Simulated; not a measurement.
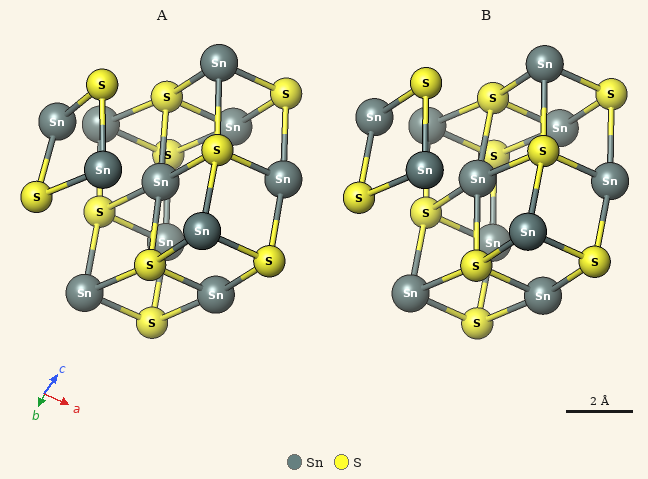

Two geometries of a defect cell of composition Sn24S23, drawn at one scale. One is the start of a relaxation, the other its converged end. A ball-and-stick model of the atoms within 5.0 Å of the atom that moves most (axes of the cell of the calculation (origin shifted)), seen from a free direction.

Level of theory: DFT PBE, scalar-relativistic, plane waves, PAW. (plane-wave cutoff 420 eV; k-point mesh 2 × 2 × 2; occupations gaussian; smearing width 0.02 eV; no spin polarisation; atoms relaxed in a fixed cell; force threshold 0.025 eV/Å; at most 45 steps)

Which of the two is the end point?

Answer. Structure A is the relaxed one. Case: S vacancy (site c), charge +0, atoms relaxed at the host's cell. The atom that moves furthest is a Sn atom (0.27 Å along +a). Largest moves by element: Sn 0.27 Å, S 0.15 Å. The lattice vectors keep their values. Among the contacts that change: S–Sn 2.925 → 2.783 Å, S–Sn 2.600 → 2.625 Å, S–Sn 2.925 → 2.950 Å, S–Sn 2.925 → 2.901 Å. Among the angles between lasting bonds that change: S–Sn–S 169.3° → 176.8°. The energy falls by 0.252 eV per cell of the calculation in 7 accepted moves (9 points after the start). The largest force component goes from 0.62 to 0.023 eV/Å. The line search rejected the trial step at point 5 of the run, counted from 0. 1 step only repeated the SCF at the same geometry.

The PBE relaxation behind this (47 atoms in its input) took 9.3 min of wall time on 4 threads of Arm Neoverse V1, with a peak memory of 6.7 GiB. Launch command: `dft run input.yaml --threads 4 --pin off --max-ram 10240MiB --backend cpu --events-out ev --progress --plain --runs-dir out`. The machine was shared, so the time is rough. The program was a development build.
